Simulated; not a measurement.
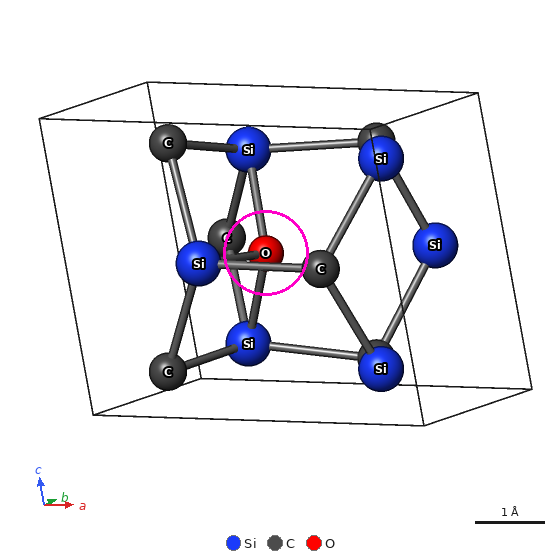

We look at a ball-and-stick model of the crystal slightly off an axis. One supercell is framed, with atoms on its boundary repeated. The host is SiC, in a cell of 12 sites, and the cell carries a charge of -2. A ring marks the defect's site.

> Identify the point defect.

An interstitial oxygen atom. It is bonded to three Si in a trigonal pyramidal arrangement at about 1.7 Å.

The atoms were relaxed in the host's cell with the program, DFT PBE, scalar-relativistic, plane waves, PAW.

Cost: the PBE relaxation behind this (13 atoms in its input) took 2.4 s of wall time on 4 threads of Arm Neoverse V2, with a peak memory of 0.4 GiB. The machine was shared with other jobs. The program was a development build.
